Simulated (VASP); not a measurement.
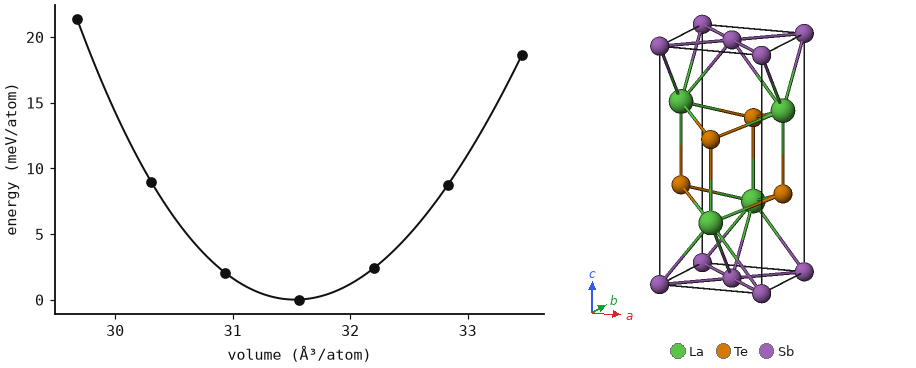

Plotted: energy against volume for LaSbTe, space group P4/nmm (No. 129). The conventional cell is drawn beside the plot.

The given structure:
```yaml
crystal:
  lattice:
    - [4.40987, 0.00000, 0.00000]
    - [0.00000, 4.40987, 0.00000]
    - [0.00000, 0.00000, 9.73998]
  atoms:
    - { symbol: La, position: [0.50000, 0.00000, 0.27768] }
    - { symbol: La, position: [0.00000, 0.50000, 0.72232] }
    - { symbol: Te, position: [0.50000, 0.00000, 0.62747] }
    - { symbol: Te, position: [0.00000, 0.50000, 0.37253] }
    - { symbol: Sb, position: [0.50000, 0.50000, 0.00000] }
    - { symbol: Sb, position: [0.00000, 0.00000, 0.00000] }
```

Calculation (VASP 6.6.1): plane-wave DFT, no spin polarisation; energies at scaled volumes of the given cell, shape and fractions fixed, counted from the fit's minimum, third-order Birch-Murnaghan fit. Level: PBE.

| setting | value |
| --- | --- |
| k mesh | 6×6×3 |
| occupations | Fermi–Dirac |
| smearing width | 0.05 eV |
| potentials | VASP PAW PBE potentials, recommended |
| wave cutoff | 520 eV |

Tabulate the plotted points.

```
volume (Å³/atom)  energy (meV/atom)
           29.67              21.40
           30.31               8.99
           30.94               2.04
           31.57               0.01
           32.20               2.39
           32.83               8.74
           33.46              18.66
```

Note: shape and atomic fractions are frozen while scaling, which makes layered, chain and framework solids too stiff.

Wall time of the runs with 6 atoms in the input: PBE single point, 3.9 min; PBE equation of state (7 runs), 2.2 to 27 min each. They ran on one MPI rank of Intel Xeon Platinum 8259CL (Skylake/Cascade Lake). Launch command: `mpirun -np 1 vasp_std > vasp.out`. This isn't a like-for-like benchmark. The hosts were shared with other jobs.
